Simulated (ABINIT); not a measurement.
Run report: BaTiO₃, dielectric calculation (part 3 of 3)

BaTiO₃ (Pm-3m, 5 atoms in the cell); Kohn-Sham DFT of a periodic cell, PBEsol, PseudoDojo NC SR PBEsol v0.4 stringent, no spin polarisation (ABINIT 10.8.3); cutoff 1142.88 eV, 4×4×4 k-mesh, fixed occupations. The structure derives from an entry of the Crystallography Open Database.

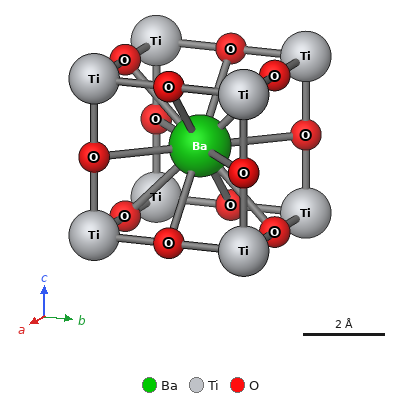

Fig. 1: The structure (ball-and-stick view of the cell of the calculation, seen slightly off an axis).

## Output, continued
```
     iter   2DEtotal(Ha)        deltaE(Ha) residm    vres2
-ETOT  1  -27.043807160420     -2.704E+01 2.103E-01 0.000E+00
 ETOT  2  -27.655005080127     -6.112E-01 5.886E-02 0.000E+00
 ETOT  3  -27.720854990229     -6.585E-02 3.123E-03 0.000E+00
 ETOT  4  -27.730677407840     -9.822E-03 2.165E-03 0.000E+00
 ETOT  5  -27.732422052483     -1.745E-03 1.758E-04 0.000E+00
 ETOT  6  -27.732763411535     -3.414E-04 1.197E-04 0.000E+00
 ETOT  7  -27.732834742446     -7.133E-05 1.037E-05 0.000E+00
 ETOT  8  -27.732850209336     -1.547E-05 7.027E-06 0.000E+00
 ETOT  9  -27.732853686133     -3.477E-06 6.270E-07 0.000E+00
 ETOT 10  -27.732854480441     -7.943E-07 4.257E-07 0.000E+00
 ETOT 11  -27.732854665086     -1.846E-07 3.857E-08 0.000E+00
 ETOT 12  -27.732854708404     -4.332E-08 2.632E-08 0.000E+00
 ETOT 13  -27.732854718683     -1.028E-08 2.406E-09 0.000E+00
 ETOT 14  -27.732854721138     -2.455E-09 1.649E-09 0.000E+00
 ETOT 15  -27.732854721728     -5.907E-10 1.518E-10 0.000E+00
 ETOT 16  -27.732854721871     -1.431E-10 1.042E-10 0.000E+00
 ETOT 17  -27.732854721906     -3.452E-11 9.652E-12 0.000E+00
 ETOT 18  -27.732854721915     -8.619E-12 6.626E-12 0.000E+00
 ETOT 19  -27.732854721917     -2.011E-12 6.179E-13 0.000E+00
 ETOT 20  -27.732854721917     -5.826E-13 4.232E-13 0.000E+00
 ETOT 21  -27.732854721917     -6.040E-14 3.975E-14 0.000E+00
 ETOT 22  -27.732854721917      1.421E-14 2.713E-14 0.000E+00
 ETOT 23  -27.732854721917     -3.553E-14 2.568E-15 0.000E+00
 ETOT 24  -27.732854721917      0.000E+00 1.745E-15 0.000E+00
 ETOT 25  -27.732854721917     -9.592E-14 1.664E-16 0.000E+00
 ETOT 26  -27.732854721917     -6.040E-14 1.125E-16 0.000E+00
 ETOT 27  -27.732854721917     -2.487E-14 1.081E-17 0.000E+00
 ETOT 28  -27.732854721917      7.105E-15 7.279E-18 0.000E+00
 ETOT 29  -27.732854721917      7.105E-15 9.972E-19 0.000E+00

 At SCF step   29   max residual=  9.97E-19 < tolwfr=  1.00E-18 =>converged.
================================================================================

 ----iterations are completed or convergence reached----

 Mean square residual over all n,k,spin=   63.180E-20; max=  99.721E-20
 dfpt_looppert : ek2=    5.5109960421E+01
          f-sum rule ratio=    9.9561968671E-01
 Expectation of eigenvalue derivatives (hartree) for nkpt=  32  k points:
  (in case of degenerate eigenvalues, averaged derivative)
 kpt#   1, nband= 20, wtk=  0.03125, kpt=  0.1250  0.1250  0.1250 (reduced coord)
   0.00008   -0.00137   -0.00129   -0.00129    0.00873    0.00653    0.00350    0.00350
  -0.00350   -0.00350    0.03919   -0.09851   -0.03925   -0.03925   -0.08620   -0.08620
  -0.14811    0.02788   -0.04468   -0.04468
 prteigrs : prtvol=0 or 1, do not print more k-points.

 2DEtotal=   -0.2773285472E+02 Ha. Also 2DEtotal=   -0.754649421542E+03 eV
    (  non-var. 2DEtotal :   -2.7732854718E+01 Ha)
================================================================================

 ---- first-order wavefunction calculations are completed ----

 Total localisation tensor (bohr^2) in cartesian coordinates
  WARNING : still subject to testing - especially symmetries.
      direction              matrix element
   alpha     beta       real part   imaginary part
     1        1       0.7762453617   -0.0000000000
     1        2       0.0000000000    0.0000000000
     1        3       0.0000000000    0.0000000000
     2        1       0.0000000000    0.0000000000
     2        2       0.7762453616   -0.0000000000
     2        3       0.0000000000    0.0000000000
     3        1       0.0000000000    0.0000000000
     3        2       0.0000000000    0.0000000000
     3        3       0.7762453617   -0.0000000000

 respfn : d/dk was computed, but no 2DTE, so no DDB output.

================================================================================
== DATASET  3 ==================================================================

--- !DatasetInfo
iteration_state: {dtset: 3, }
dimensions: {natom: 5, nkpt: 32, mband: 20, nsppol: 1, nspinor: 1, nspden: 1, mpw: 5686, }
cutoff_energies: {ecut:  42.0, pawecutdg:  -1.0, }
electrons: {nelect:   4.00000000E+01, charge:   0.00000000E+00, occopt:   1.00000000E+00, tsmear:   1.00000000E-02, }
meta: {optdriver: 1, rfelfd: 3, }
...

 mkfilename : getwfk/=0, take file _WFK from output of DATASET   1.

 mkfilename : getddk/=0, take file _1WF from output of DATASET   2.

 Real(R)+Recip(G) space primitive vectors, cartesian coordinates (Bohr,Bohr^-1):
 R(1)=  7.5702429  0.0000000  0.0000000  G(1)=  0.1320962  0.0000000  0.0000000
 R(2)=  0.0000000  7.5702429  0.0000000  G(2)=  0.0000000  0.1320962  0.0000000
 R(3)=  0.0000000  0.0000000  7.5702429  G(3)=  0.0000000  0.0000000  0.1320962
 Unit cell volume ucvol=  4.3383985E+02 bohr^3
 Angles (23,13,12)=  9.00000000E+01  9.00000000E+01  9.00000000E+01 degrees
 setup1 : take into account q-point for computing boxcut.

 getcut: wavevector=  0.0000  0.0000  0.0000  ngfft=  48  48  48
         ecut(hartree)=     42.000   => boxcut(ratio)=   2.17341
--------------------------------------------------------------------------------

 ==>  initialize data related to q vector <==

 The list of irreducible perturbations for this q vector is:
    1)    idir= 1    ipert=   7

================================================================================

 The perturbation idir=   2  ipert=   7 is
 symmetric of a previously calculated perturbation.
 So, its SCF calculation is not needed.

 The perturbation idir=   3  ipert=   7 is
 symmetric of a previously calculated perturbation.
 So, its SCF calculation is not needed.

--------------------------------------------------------------------------------
 Perturbation wavevector (in red.coord.)   0.000000  0.000000  0.000000
 Perturbation : homogeneous electric field along direction   1
 The set of symmetries contains only one element for this perturbation.
 symkpt : not enough symmetry to change the number of k points.

--------------------------------------------------------------------------------

--------------------------------------------------------------------------------

 Initialisation of the first-order wave-functions :
  ireadwf=   0

--- !BeginCycle
iteration_state: {dtset: 3, }
solver: {iscf: 7, nstep: 80, nline: 4, wfoptalg: 0, }
tolerances: {tolvrs: 1.00E-10, }
...

     iter   2DEtotal(Ha)        deltaE(Ha) residm    vres2
-ETOT  1  -115.39008913886     -1.154E+02 9.171E+00 9.344E+03
 ETOT  2  -127.27608647430     -1.189E+01 7.869E-01 1.010E+03
 ETOT  3  -129.17139233180     -1.895E+00 2.795E-01 2.905E+01
 ETOT  4  -129.49847046510     -3.271E-01 7.166E-02 1.459E+01
 ETOT  5  -129.57384021010     -7.537E-02 2.145E-02 2.186E-01
 ETOT  6  -129.59160958351     -1.777E-02 6.592E-03 1.653E-01
 ETOT  7  -129.59633716955     -4.728E-03 1.954E-03 1.615E-02
 ETOT  8  -129.59759204409     -1.255E-03 6.028E-04 5.290E-03
 ETOT  9  -129.59794202928     -3.500E-04 1.869E-04 6.892E-04
 ETOT 10  -129.59804067250     -9.864E-05 5.537E-05 4.617E-04
 ETOT 11  -129.59806885526     -2.818E-05 1.844E-05 1.029E-04
 ETOT 12  -129.59807723932     -8.384E-06 5.145E-06 3.527E-05
 ETOT 13  -129.59807965879     -2.419E-06 1.867E-06 2.885E-05
 ETOT 14  -129.59808041276     -7.540E-07 4.818E-07 1.179E-05
 ETOT 15  -129.59808052526     -1.125E-07 1.902E-07 3.640E-04
 ETOT 16  -129.59808069985     -1.746E-07 4.574E-08 7.916E-06
 ETOT 17  -129.59808072286     -2.301E-08 2.022E-08 2.012E-07
 ETOT 18  -129.59808072896     -6.101E-09 4.044E-09 1.170E-07
 ETOT 19  -129.59808073088     -1.913E-09 1.952E-09 6.077E-08
 ETOT 20  -129.59808073144     -5.643E-10 3.802E-10 4.806E-08
 ETOT 21  -129.59808073164     -1.994E-10 1.898E-10 3.899E-09
 ETOT 22  -129.59808073170     -5.554E-11 3.704E-11 3.823E-10
 ETOT 23  -129.59808073171     -1.066E-11 1.848E-11 3.952E-10
 ETOT 24  -129.59808073171     -7.162E-12 3.526E-12 9.233E-11

 At SCF step   24       vres2   =  9.23E-11 < tolvrs=  1.00E-10 =>converged.
-open ddk wf file :runo_DS2_1WF16
-open ddk wf file :runo_DS2_1WF17
-open ddk wf file :runo_DS2_1WF18
================================================================================

 ----iterations are completed or convergence reached----

 Mean square residual over all n,k,spin=   22.180E-15; max=  35.261E-13

 2DEtotal=   -0.1295980807E+03 Ha. Also 2DEtotal=   -0.352654343153E+04 eV
    (  non-var. 2DEtotal :   -1.2959807664E+02 Ha)
================================================================================

 ---- first-order wavefunction calculations are completed ----

 ==> Compute Derivative Database <==
 The violation of the charge neutrality conditions
 by the effective charges is as follows :
    atom        electric field
 displacement     direction
       1               1        0.175263        0.000000
       1               2        0.000000        0.000000
       1               3        0.000000        0.000000
       2               1        0.000000        0.000000
       2               2        0.175263        0.000000
       2               3        0.000000        0.000000
       3               1        0.000000        0.000000
       3               2        0.000000        0.000000
       3               3        0.175263        0.000000

 Effective charge tensors after
 imposition of the charge neutrality (if requested by user),
 and eventual restriction to some part :
   atom    displacement
         1         1    2.708623E+00    0.000000E+00    0.000000E+00
         1         2    0.000000E+00    2.708623E+00    0.000000E+00
         1         3    0.000000E+00    0.000000E+00    2.708623E+00
         2         1    7.087576E+00    0.000000E+00    0.000000E+00
         2         2    0.000000E+00    7.087576E+00    0.000000E+00
         2         3    0.000000E+00    0.000000E+00    7.087576E+00
         3         1   -2.116135E+00    0.000000E+00    0.000000E+00
         3         2    0.000000E+00   -2.116135E+00    0.000000E+00
         3         3    0.000000E+00    0.000000E+00   -5.563930E+00
         4         1   -2.116135E+00    0.000000E+00    0.000000E+00
         4         2    0.000000E+00   -5.563930E+00    0.000000E+00
         4         3    0.000000E+00    0.000000E+00   -2.116135E+00
         5         1   -5.563930E+00    0.000000E+00    0.000000E+00
         5         2    0.000000E+00   -2.116135E+00    0.000000E+00
         5         3    0.000000E+00    0.000000E+00   -2.116135E+00
 Now, the imaginary part of the dynamical matrix is zeroed

  Dielectric tensor, in cartesian coordinates,
     j1       j2             matrix element
  dir pert dir pert     real part    imaginary part

   1    7   1    7         6.4492768313        -0.0000000000

   2    7   2    7         6.4492768313        -0.0000000000

   3    7   3    7         6.4492768313        -0.0000000000

  Effective charges, in cartesian coordinates,
  (from electric field response)
   if specified in the inputs, charge neutrality has been imposed
     j1       j2             matrix element
  dir pert dir pert     real part    imaginary part

   1    1   1    7         2.7086229074         0.0000000000
   1    2   1    7         7.0875757170         0.0000000000
   1    3   1    7        -2.1161345618         0.0000000000
   1    4   1    7        -2.1161345618         0.0000000000
   1    5   1    7        -5.5639295034         0.0000000000

   2    1   2    7         2.7086229074         0.0000000000
   2    2   2    7         7.0875757170         0.0000000000
   2    3   2    7        -2.1161345618         0.0000000000
   2    4   2    7        -5.5639295034         0.0000000000
   2    5   2    7        -2.1161345618         0.0000000000

   3    1   3    7         2.7086229074         0.0000000000
   3    2   3    7         7.0875757170         0.0000000000
   3    3   3    7        -5.5639295034         0.0000000000
   3    4   3    7        -2.1161345618         0.0000000000
   3    5   3    7        -2.1161345618         0.0000000000

== END DATASET(S) ==============================================================
================================================================================

 -outvars: echo values of variables after computation  --------
            acell      1.8897261259E+00  1.8897261259E+00  1.8897261259E+00 Bohr
           etotal1    -1.3724070782E+02
           etotal2    -2.7732854722E+01
           etotal3    -1.2959808073E+02
            fcart1    -0.0000000000E+00 -0.0000000000E+00 -0.0000000000E+00
                      -0.0000000000E+00 -0.0000000000E+00 -0.0000000000E+00
                      -0.0000000000E+00 -0.0000000000E+00 -0.0000000000E+00
                      -0.0000000000E+00 -0.0000000000E+00 -0.0000000000E+00
                      -0.0000000000E+00 -0.0000000000E+00 -0.0000000000E+00
            fcart3     0.0000000000E+00  0.0000000000E+00  0.0000000000E+00
                       0.0000000000E+00  0.0000000000E+00  0.0000000000E+00
                       0.0000000000E+00  0.0000000000E+00  0.0000000000E+00
                       0.0000000000E+00  0.0000000000E+00  0.0000000000E+00
                       0.0000000000E+00  0.0000000000E+00  0.0000000000E+00
            rprim      4.0060000000E+00  0.0000000000E+00  0.0000000000E+00
                       0.0000000000E+00  4.0060000000E+00  0.0000000000E+00
                       0.0000000000E+00  0.0000000000E+00  4.0060000000E+00
           strten1     1.4967135164E-04  1.4967135164E-04  1.4967135164E-04
                       0.0000000000E+00  0.0000000000E+00  0.0000000000E+00
           strten3     0.0000000000E+00  0.0000000000E+00  0.0000000000E+00
                       0.0000000000E+00  0.0000000000E+00  0.0000000000E+00
           xangst      2.0030000000E+00  2.0030000000E+00  2.0030000000E+00
                       0.0000000000E+00  0.0000000000E+00  0.0000000000E+00
                       0.0000000000E+00  0.0000000000E+00  2.0030000000E+00
                       0.0000000000E+00  2.0030000000E+00  0.0000000000E+00
                       2.0030000000E+00  0.0000000000E+00  0.0000000000E+00
             xred      5.0000000000E-01  5.0000000000E-01  5.0000000000E-01
                       0.0000000000E+00  0.0000000000E+00  0.0000000000E+00
                       0.0000000000E+00  0.0000000000E+00  5.0000000000E-01
                       0.0000000000E+00  5.0000000000E-01  0.0000000000E+00
                       5.0000000000E-01  0.0000000000E+00  0.0000000000E+00
 Calculation completed.
```

This output came from the following input.

## Input file
```
ndtset 3

pp_dirpath "./"
pseudos "Ba.upf, Ti.upf, O.upf"

acell 3*1.0 Angstrom
rprim
     4.0060000000     0.0000000000     0.0000000000
     0.0000000000     4.0060000000     0.0000000000
     0.0000000000     0.0000000000     4.0060000000
ntypat 3
znucl 56 22 8
natom 5
typat 1 2 3 3 3
xred
            1/2            1/2            1/2
            0.0            0.0            0.0
            0.0            0.0            1/2
            0.0            1/2            0.0
            1/2            0.0            0.0

ecut 42.0

ngkpt 4 4 4
nshiftk 1
shiftk 0.5 0.5 0.5

ixc -116133

nband 20
occopt 1

nstep 80
diemac 6.0

prteig 0
prtebands 0
prtwf 0
prtden 0
prtpot 0

kptopt1 1
tolvrs1 1.0e-15
prtwf1 1

iscf2 -3
rfelfd2 2
rfdir2 1 1 1
getwfk2 1
kptopt2 2
nqpt2 1
qpt2 0.0 0.0 0.0
tolwfr2 1.0e-18
prtwf2 1

rfelfd3 3
rfdir3 1 1 1
getwfk3 1
getddk3 2
kptopt3 2
nqpt3 1
qpt3 0.0 0.0 0.0
tolvrs3 1.0e-10
```

## File mrgddb.in
```
merged_DDB
BaTiO3
2
runo_DS1_DDB
runo_DS3_DDB
```

## File anaddb.abi
```
ddb_filepath "merged_DDB"
output_file "anaddb.abo"
outdata_prefix "ana"
asr 2
chneut 1
dipdip 1
dieflag 2
enunit 0
```

Launch command:
```bash
abinit run.abi > log 2>&1
mrgddb < mrgddb.in > mrgddb.log 2>&1
anaddb anaddb.abi > anaddb.log 2>&1
```

## Results in brief

```csv
quantity,value
outcome,converged
space group (tolerance 0.01 Å),Pm-3m (221)
electrons treated,40
free energy,−3734.5099 eV
Fermi energy of the self-consistent step,6.528 eV
pressure,−4.40 GPa
largest force (length of the vector),under 0.001 eV/Å
"ε∞ (xx, yy, zz)","6.45, 6.45, 6.45"
Born charges (mean of the diagonal),Ti2 (7.09 e); all 3 O atoms (−3.27 e); Ba1 (2.71 e)
hardware,"1 thread of Arm Neoverse V1, 24 GiB of memory available, shared host"
wall time,21 min
peak memory,0.26 GiB
```

## Remarks

Points of doubt noted for this run: k mesh coarse for field response.
